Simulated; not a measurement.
## Single-point calculation of AlN

System: AlN (2 atoms in the cell).
Method: DFT PBEsol, scalar-relativistic, plane waves, PAW, no spin polarisation.

The structure derives from a Materials Project entry. It belongs to a series of runs on one base structure; here: all Al atoms moved -0.050 Å, as atom 1 towards its neighbour atom 2 (N) at 2.035 A. Figures and captions count atoms from 1; the log counts them from 0 in places.

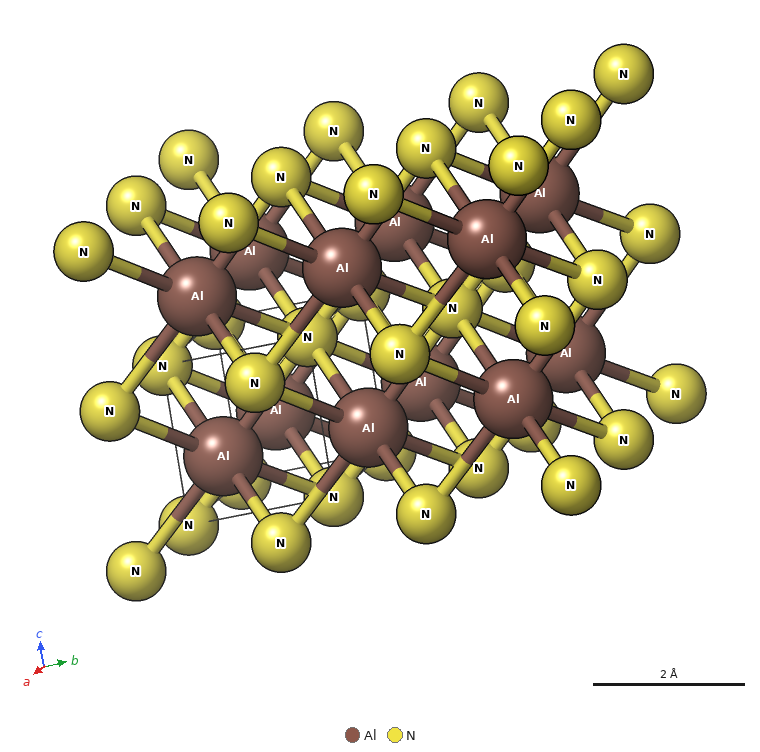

The input geometry (ball-and-stick view of the cell of the calculation, repeated 2 × 3 × 2, seen slightly off an axis). Near neighbours in the crystal (not all of them lie inside the picture): Al has 6 N at 1.98 to 2.08 Å; N has 6 Al at 1.98 to 2.08 Å.

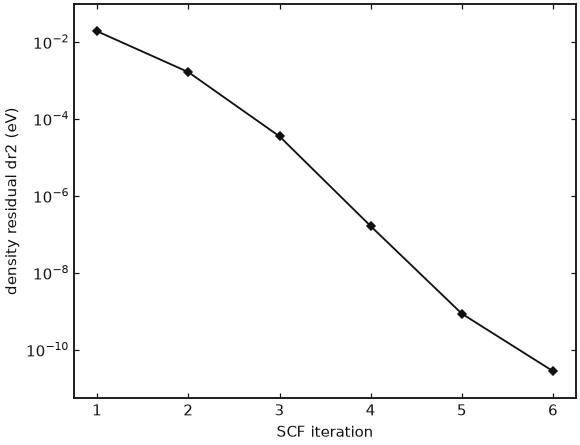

Convergence of the self-consistent field: density residual dr2 against the SCF iteration. The residual falls at every step.

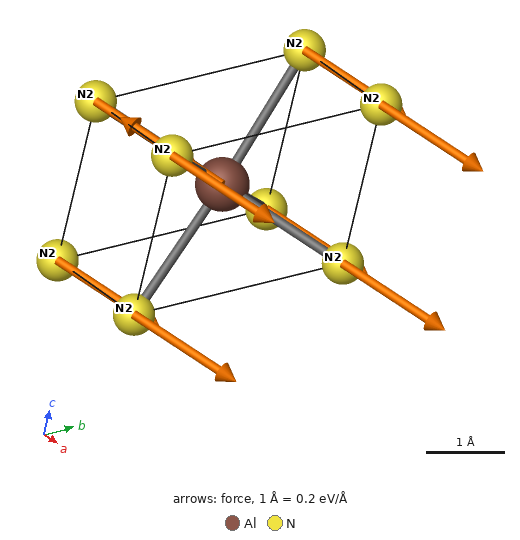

Forces on the atoms as orange arrows (ball-and-stick view of the cell of the calculation, seen slightly off an axis; atoms are numbered from 1 in the order of the input). The largest act on N2 (0.34 eV/Å); Al1 (0.34 eV/Å). The geometry is not a stationary point of this energy.

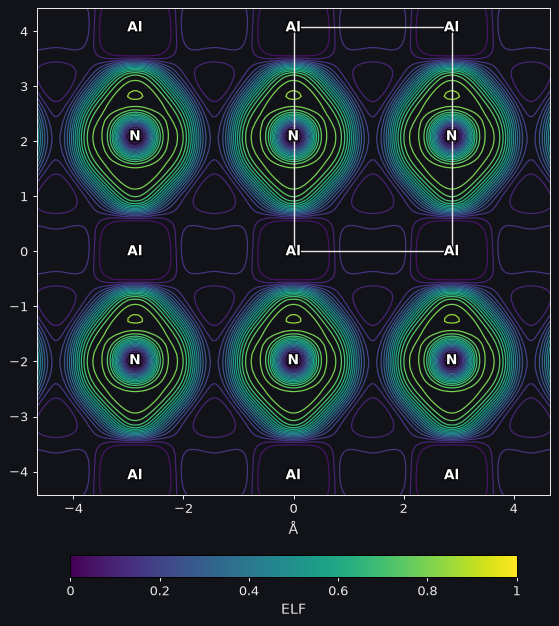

ELF on the (100) plane of the conventional cell. Atoms in the plane: Al and N. Al–N (1.98 Å): the ELF is about 0.80 at the midpoint. Al–N (2.08 Å): the ELF is about 0.75 at the midpoint. The plotted fields are those of the smooth pseudo-waves, so they aren't physical inside the PAW spheres.

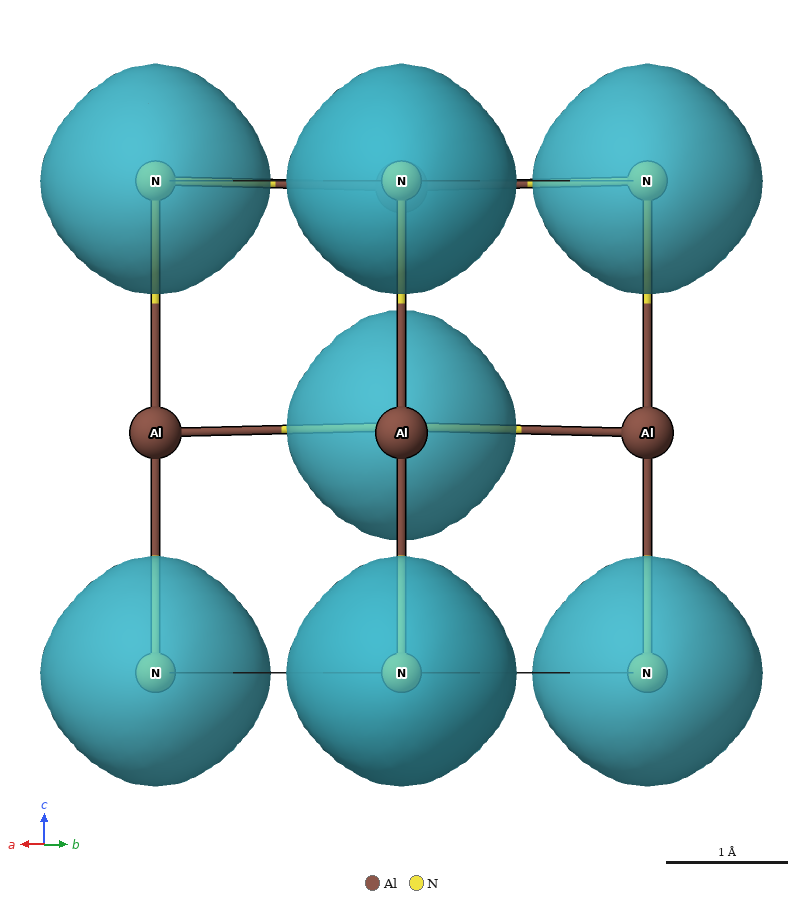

Isosurface of the valence charge density (pseudo) at 0.6 e/Å³ (cyan), seen along [110]. Sticks mark near contacts. The outline is the cell set on symmetry axes. At this value the density breaks into separate islands; it holds about 55 % of the electrons treated as valence. It is pinched off along the Al–N (1.98 Å), Al–N (2.04 Å) and Al–N (2.08 Å) contacts. On the grid the lowest density along these lines, outside the cores, is 0.47 e/Å³ (Al–N, 1.98 Å), 0.43 e/Å³ (Al–N, 2.04 Å) and 0.37 e/Å³ (Al–N, 2.08 Å).

The input and output of the run follow.

**The input**
```yaml
crystal:
  lattice:
    - [0.0, 2.034518, 2.034518]
    - [2.034518, 0.0, 2.034518]
    - [2.034518, 2.034518, 0.0]
  atoms:
    - { symbol: Al, position: [0.5122879227, 0.5122879227, 0.4877120773] }
    - { symbol: "N", position: [0.0, 0.0, 0.0] }
basis:
  ecutwfc: 420
kpoints:
  mp_grid: { grid: [10, 10, 10] }
hamiltonian:
  xc: pbesol
scf:
  occupations: { method: gaussian, width: 0.05 }
output:
  forces: true
  stress: true
  eigenvalues: true
  write_density: true
  write_potential: true
  elf: true
  volumetric_format: npy
```

Launch command:
```bash
dft run input.yaml --threads 1 --pin off --max-ram 2560MiB --backend cpu --events-out ev --progress --plain --runs-dir out
```

**What the program printed**
```
Engine: dft, x86_64-unknown-linux-gnu
Pseudopotentials: kind: paw
Pseudopotential: Al, paw, valence charge 3, recommended cutoff 420 eV (normal), Al.paw
Pseudopotential: N, paw, valence charge 5, recommended cutoff 420 eV (normal), N.paw
Functional definition: PBEsol
  exchange = pbesol_x
  correlation = pbesol_c
Crystal: 2 atoms, lattice volume = 16.843 Å³
Basis set: ecut = 420 eV, 331 PW (Γ), exchange–correlation on 40×40×40 points (8 copies of the dense FFT grid, shifted against one another)
Bands: 8, of which v1, the nominal top of the filled ones, is band 4 counted from 1 (3 counted from 0)
Symmetry: 8 space group operations
Space group: I4mm (ITA 107), of the structure as read, at distance tolerance 2.6e-5 Å
k-points: 102 of 1000 (time reversal used)
Non-local potential: Al, projectors of the file, l = 0: 2, l = 1: 2, l = 2: 1
Non-local potential: N, projectors of the file, l = 0: 2, l = 1: 2, l = 2: 1
PAW form: soft (Blöchl's): semilocal exchange-correlation on the pseudo side does not see the compensation charge
PAW frozen core: Al, regenerated for the run's functional, and the local potential with it (the file was generated under x = pbe(κ = 0.804, μ = 0.2195149727645171), c = pbe(β = 0.06672455060314922))
PAW frozen core: N, regenerated for the run's functional, and the local potential with it (the file was generated under x = pbe(κ = 0.804, μ = 0.2195149727645171), c = pbe(β = 0.06672455060314922))
PAW one-centre angular grid: Al, 110 points (default); XC on 64 Gauss nodes
PAW one-centre angular grid: N, 110 points (default); XC on 64 Gauss nodes
Initial density: superposition of atomic densities (neutral atoms: chi_scale 0, normalization atom), corrected by the library's trained network
Initial wavefunctions: pseudopotential atomic-orbital guess
Functional: x = pbesol(κ = 0.804, μ = 0.12345679012345678), c = pbesol(β = 0.046)
SCF iter   1: F=—  HF=-905.746716 eV  |F-HF|=—  |Δ(HF+E_count)|=         —  Δρ=1.08e-2  dr2=1.89e-2  ethr=1.77e-3  ⟨swp⟩=4.4  Hψ=5585  notcnv=0
preconditioner: auto → none  [insulator: Δε(μ)=4.236 eV  Ē_g=16.455 eV  σ=0.050 eV  W_gap=1.00  n_scr=0 (ndim 8)  ℏωp=25.6 eV  f_vac=0.000  D(μ)=0.00/eV (n_scr^D=0)  ε∞_Penn≈3.4]
SCF iter   2: F=—  HF=-905.741252 eV  |F-HF|=—  |Δ(HF+E_count)|=   5.46e-3  Δρ=3.77e-3  dr2=1.64e-3  ethr=2.37e-4  ⟨swp⟩=2.7  Hψ=2215  notcnv=0
SCF iter   3: F=—  HF=-905.740752 eV  |F-HF|=—  |Δ(HF+E_count)|=   5.00e-4  Δρ=8.02e-4  dr2=3.50e-5  ethr=2.04e-5  ⟨swp⟩=2.5  Hψ=1176  notcnv=0
SCF iter   4: F=—  HF=-905.740755 eV  |F-HF|=—  |Δ(HF+E_count)|=   3.49e-6  Δρ=4.54e-5  dr2=1.62e-7  ethr=4.37e-7  ⟨swp⟩=1.2  Hψ=839  notcnv=0
iter 5 did not close the SCF: its close was put off for the readings that it lacked (scf_convergence_deferred on its scf_iter line)
SCF iter   5: F=-905.740755 eV  HF=-905.740755 eV  |F-HF|=3.61e-10  |Δ(HF+E_count)|=   4.57e-9  Δρ=5.02e-6  dr2=8.55e-10  ethr=2.03e-9  ⟨swp⟩=2.4  Hψ=1213  notcnv=0
SCF iter   6: F=-905.740755 eV  HF=-905.740755 eV  |F-HF|=1.14e-13  |Δ(HF+E_count)|=  4.08e-10  Δρ=6.96e-7  dr2=2.74e-11  ethr=1.07e-11  ⟨swp⟩=4.4  Hψ=3969  notcnv=0
SCF 1 converged in 6 iterations: F = -905.740755 eV  dr2 = 2.74e-11
  greatest PAW one-centre occupation: 0.782 electrons in one spin orbital (limit 2), on the N atom at site 1 (counted from 0), in its partial waves of l = 0
SCF converged after 6 iterations
Free energy (F): -905.740755 eV
Harris-Foulkes:  -905.740755 eV  (|F-HF|=1.14e-13)
Internal energy: -905.740755 eV  (E = F + TS)
E sigma→0 (E₀):  -905.740755 eV
Fermi energy:    13.057753 eV
--- Per-component energies (eV) ---
  E_band       = 36.470681
  E_kinetic    = 161.513632
  E_local      = -170.263647  (includes V_loc(G=0)·N_el)
  E_nonlocal   = 54.326968
  E_hartree    = 61.501060
  E_xc         = -101.945828
  E_vxc        = -109.216262  (∫ρ·V_xc dr)
  E_paw        = -577.315615  (= ΣΔE_a)
  E_vpaw       = -22.892211  (= ΣTr[D̂ρ^β])
  E_aug_tail   = 0.000095  (compensation charges beyond the density's cutoff)
  E_ewald      = -333.604657
  E_core_change = 0.047238  (= ΣΔE_core)
  E_smearing   = -0.000000  (= −TS)
  E_closure    = 0.000000  (closes the sum)
  Σ components = -905.740755   (vs F -905.740755, Δ=0.00e0)
--- Forces (eV/Å), atoms counted from 1 ---
  atom   1  Al     0.00000000     0.00000000    -0.33745263
  atom   2  N      0.00000000     0.00000000     0.33745584
  max |Σ_I F_I| component: 3.21e-6 eV/Å
--- Stress (GPa, compression-positive) ---
       -4.553464       0.000000       0.000000
        0.000000      -4.553464      -0.000000
        0.000000       0.000000      -3.141011
  P = ⅓ Tr σ = -4.0826 GPa (-40.826 kbar)
--- Band table (eV; the first three rows and the last of 102) ---
  k-point 0: bands = ["-6.4921", "10.8607", "10.8718", "10.8718", "16.2462", "22.8028", "22.8043", "22.8043"]
  k-point 1: bands = ["-6.2896", "9.8437", "10.7476", "10.7521", "16.8824", "21.9053", "23.0965", "23.1014"]
  k-point 2: bands = ["-5.7006", "7.7163", "10.4574", "10.4619", "17.5486", "21.3944", "23.2624", "23.2655"]
  k-point 101: bands = ["-2.3103", "3.5655", "8.1026", "8.1026", "15.2460", "16.0420", "24.6014", "27.7333"]
```

**Results in brief**

```json
{"quantity": "outcome", "value": "converged"}
{"quantity": "space group (tolerance 0.01 Å)", "value": "I4mm (107)"}
{"quantity": "electrons treated", "value": "8"}
{"quantity": "free energy", "value": "−905.7408 eV"}
{"quantity": "Fermi energy", "value": "13.058 eV"}
{"quantity": "gap on the k-point mesh", "value": "4.37 eV"}
{"quantity": "pressure", "value": "−4.08 GPa"}
{"quantity": "largest force (length of the vector)", "value": "0.337 eV/Å"}
{"quantity": "hardware", "value": "1 thread of Intel Xeon @ 2.50GHz (Skylake/Cascade Lake), 32 GiB of memory available, shared host"}
{"quantity": "wall time", "value": "2 s"}
{"quantity": "peak memory", "value": "0.34 GiB"}
```
